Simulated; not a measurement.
SnO2

Input file:

```
crystal:
  lattice:
    - [3.2112908149, 0.0, 0.0]
    - [-1.6056454074, 2.7810594246, 0.0]
    - [0.0, 0.0, 10.3366770592]
  atoms:
    - { symbol: Sn, position: [-0.0750527832, -0.1501055663, 0.5] }
    - { symbol: Sn, position: [0.0750527832, 0.1501055663, 0.0] }
    - { symbol: O, position: [0.5906704481, 0.1813408961, 0.4018520904] }
    - { symbol: O, position: [0.7426628853, 0.4853257706, 0.0981479096] }
    - { symbol: O, position: [0.2573371147, 0.5146742294, 0.5981479096] }
    - { symbol: O, position: [0.4093295519, 0.8186591039, 0.9018520904] }
basis:
  ecutwfc: 520.0
kpoints:
  mp_grid: { grid: [12, 12, 4] }
hamiltonian:
  xc: pbe
  pseudopotentials: { kind: paw, paw: { folder: soft_1 } }
  dispersion: d3bj
scf:
  occupations: { method: gaussian, width: 0.05 }
output:
  forces: true
  stress: true
  eigenvalues: true
  write_density: true
  write_potential: true
  elf: true
  volumetric_format: npy
```

Run with:

```sh
dft run input.yaml --threads 2 --pin off --max-ram 4096MiB --backend cpu --events-out ev --progress --plain --runs-dir out
```

Below, planes, directions and counts refer to the conventional cell (a = 3.21 Å, b = 5.56 Å, c = 10.34 Å, α = 90.00°, β = 90.00°, γ = 90.00°).

Space group Cmc2₁; a point of a scan over the structure, not its minimum; a cell that goes back to a database of computed crystals (as listed there, or changed since), not necessarily the ambient phase; PAW files of the earlier set (soft_1).

Level of theory: DFT PBE+D3(BJ), scalar-relativistic, plane waves, PAW.

The density is the valence pseudo-density of a PAW calculation; it isn't the true density close to the nuclei.

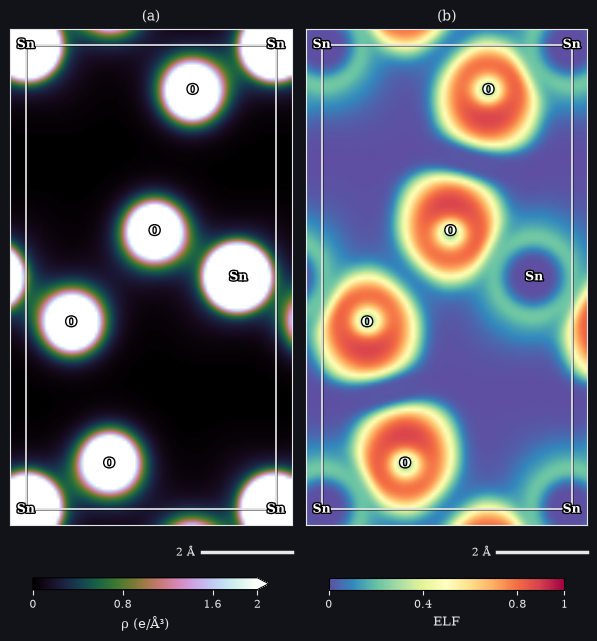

Figure 1. (a) valence pseudo-density; (b) ELF on the (100) plane of the conventional cell.

What do the fields say about this system?

Answer. Atoms in the plane: Sn and O.
Sn–O (2.11 Å): ρ at the midpoint is about 0.6 e/Å³; the ELF peaks at about 0.80 in the valence shell of O, 0.6 Å from its nucleus, and is about 0.25 at the midpoint (no localised pair shows between them).
Between the atoms the lowest density in this plane is 0.004 e/Å³.
The ELF also peaks beside O, away from the bonds: lone-pair regions.

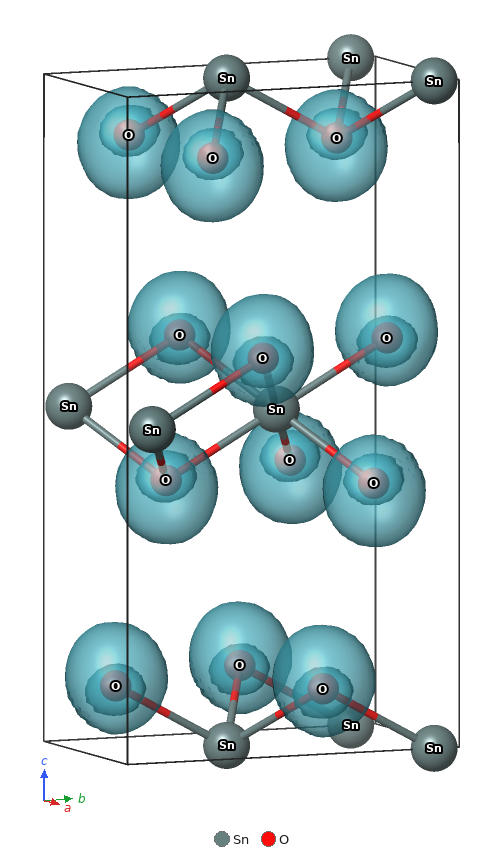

Figure 2. Isosurface of the electron localisation function at 0.75 (cyan), seen slightly off an axis. Core shells and regions of very low density are left out. Sticks mark near contacts.

What do the ELF domains correspond to?

Answer. At this value the surface marks out eight regions wrapped around O (the valence shell of each), counted in one cell of 12 atoms. Any copies at cell faces, edges or corners count once.

Does the calculation make it a metal, or give it a gap?

Answer. It is gapped, with a Kohn–Sham gap of 2.2 eV on the k-point mesh (the band edges may lie off the mesh, which would make the gap smaller).

Cost: the PBE+D3(BJ) single point behind this (6 atoms in its input) needed 62 s on 2 threads of Arm Neoverse N1, with a peak memory of 0.6 GiB. The host was shared, and the program was a development build.
